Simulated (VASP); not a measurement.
CaO2

```
Ca O
1.0
     3.28024    0.00000    0.00000
     0.00000    3.28024    0.00000
     0.00000    0.00000    6.71514
Ca O
2 4
Direct
  0.00000 0.00000 0.50000
  0.50000 0.50000 0.00000
  0.00000 0.00000 0.11205
  0.50000 0.50000 0.61205
  0.00000 0.00000 0.88795
  0.50000 0.50000 0.38795
```

Space group I4/mmm; a structure from a database of computed crystals, not necessarily the ambient phase.

Computed with VASP Kohn-Sham DFT of a periodic cell, PBE, VASP PAW PBE potentials, gw, light in VASP.

Core electrons are frozen (PAW), and the valence fields are smoothed inside the atomic spheres.

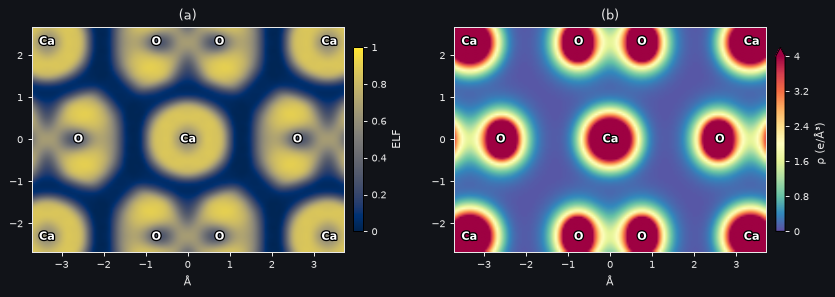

Figure 1. (a) electron localisation function; (b) valence electron density on the (110) plane of the conventional cell.

Question: What does the map show?

Answer: Atoms in the plane: Ca and O. O–O (1.50 Å): the density is about 1.6 e/Å³ at the midpoint; the ELF peaks at about 0.65 between the atoms. Ca–O (2.44 Å): ρ at the midpoint is about 0.22 e/Å³; the ELF is about 0.05 at the midpoint; an ionic contact with no shared pair. Ca–O (2.61 Å): ρ is about 0.1 e/Å³ halfway; the ELF is about 0 at the midpoint; a largely ionic contact. Between the atoms the lowest density in this plane is 0.06 e/Å³. The features right at Ca lie inside the PAW spheres, where the map follows smoothed inner orbitals and isn't to be read closely.

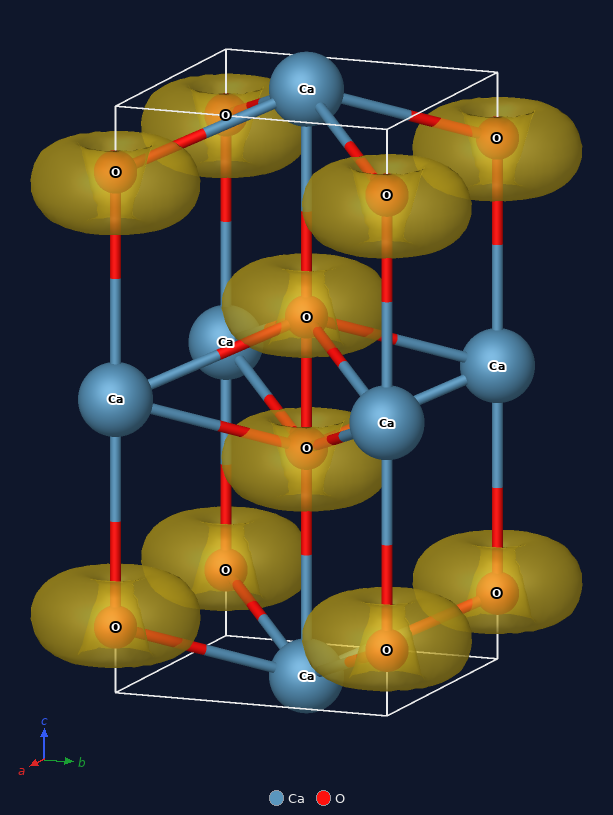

Figure 2. Isosurface of the electron localisation function at 0.75 (yellow), seen slightly off an axis. Only the valence region is drawn (cores and ρ < 0.01 e/Å³ removed). Sticks mark near contacts.

Question: What do the ELF domains correspond to?

Answer: The ELF exceeds this value in four regions wrapped around O (the valence shell of each), counted in one cell of 6 atoms. Regions shared between cells count once.

Question: Does the calculation make it a metal, or give it a gap?

Answer: It is gapped, with a Kohn–Sham gap of 2.9 eV on the k-point mesh (the band edges may lie off the mesh, which would make the gap smaller).

The PBE single point behind this (3 atoms in its input) took 14 s (wall time) on one MPI rank of Intel Xeon 6975P-C (Granite Rapids). Command: `mpirun -np 1 vasp_std > vasp.out`. The host was shared, so the time is rough.
